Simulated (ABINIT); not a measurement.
## Geometry relaxation of MoN$_{2}$ (part 4 of 4)

Continued. System: MoN$_{2}$ (P4/mbm, 6 atoms in the cell). Method: Kohn-Sham DFT of a periodic cell, LDA, JTH PAW LDA v2.0, no spin polarisation (ABINIT 10.8.3); cutoff 707.5 eV, 5×5×8 k-mesh, fermi-dirac of 0.05 eV. The structure derives from a Materials Project entry.

Geometry of the input (Å; fractional positions):
```
4.3481  0.0000  0.0000
0.0000  4.3481  0.0000
0.0000  0.0000  2.7675
Mo 0.0000  0.0000  0.0000
Mo 0.5000  0.5000  0.0000
N  0.6116  0.8884  0.5000
N  0.3884  0.1116  0.5000
N  0.1116  0.6116  0.5000
N  0.8884  0.3884  0.5000
```

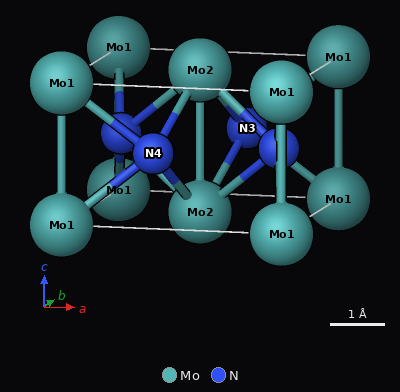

*The geometry at step 3 of the log (ball-and-stick view of the cell of the calculation, seen slightly off an axis; atoms are numbered from 1 in the order of the input).*

Trajectory as extended XYZ, continued:
```
6
Lattice="4.2696 0.0000 0.0000 0.0000 4.2696 0.0000 0.0000 0.0000 2.7044" Properties=species:S:1:pos:R:3:forces:R:3 step=2 energy=-4851.65736
Mo    0.0000    0.0000    0.0000    0.0000   0.0000   0.0000
Mo    2.1348    2.1348    0.0000    0.0000   0.0000   0.0000
N     2.6129    3.7915    1.3522    0.0918  -0.0918   0.0000
N     1.6567    0.4781    1.3522   -0.0918   0.0918   0.0000
N     0.4781    2.6129    1.3522    0.0918   0.0918   0.0000
N     3.7915    1.6567    1.3522   -0.0918  -0.0918   0.0000
6
Lattice="4.2684 0.0000 0.0000 0.0000 4.2684 0.0000 0.0000 0.0000 2.7038" Properties=species:S:1:pos:R:3:forces:R:3 step=3 energy=-4851.65795
Mo    0.0000    0.0000    0.0000    0.0000   0.0000   0.0000
Mo    2.1342    2.1342    0.0000    0.0000   0.0000   0.0000
N     2.6134    3.7893    1.3519    0.0224  -0.0224   0.0000
N     1.6550    0.4792    1.3519   -0.0224   0.0224   0.0000
N     0.4792    2.6134    1.3519    0.0224   0.0224   0.0000
N     3.7893    1.6550    1.3519   -0.0224  -0.0224   0.0000
6
Lattice="4.2670 0.0000 0.0000 0.0000 4.2670 0.0000 0.0000 0.0000 2.7045" Properties=species:S:1:pos:R:3:forces:R:3 step=4 energy=-4851.65805
Mo    0.0000    0.0000    0.0000    0.0000   0.0000   0.0000
Mo    2.1335    2.1335    0.0000    0.0000   0.0000   0.0000
N     2.6130    3.7875    1.3523   -0.0003   0.0003   0.0000
N     1.6540    0.4795    1.3523    0.0003  -0.0003   0.0000
N     0.4795    2.6130    1.3523   -0.0003  -0.0003   0.0000
N     3.7875    1.6540    1.3523    0.0003   0.0003   0.0000
```

Results in brief:

| quantity | value |
| --- | --- |
| outcome | converged |
| space group (tolerance 0.01 Å) | P4/mbm (127) |
| electrons treated | 48 |
| free energy | −4851.6580 eV |
| Fermi energy | 14.404 eV |
| gap on the k-point mesh | none (metallic) |
| pressure | −0.02 GPa |
| final volume | 49.24 Å³ |
| largest force (length of the vector) at the end | under 0.001 eV/Å |
| final cell | a = 4.267 Å, b = 4.267 Å, c = 2.705 Å, α = 90.00°, β = 90.00°, γ = 90.00° |
| hardware | 4 threads of Arm Neoverse V2, 24 GiB of memory available, shared host |
| wall time | 1.9 min (CPU time 7.6 min) |
| peak memory | 0.48 GiB |
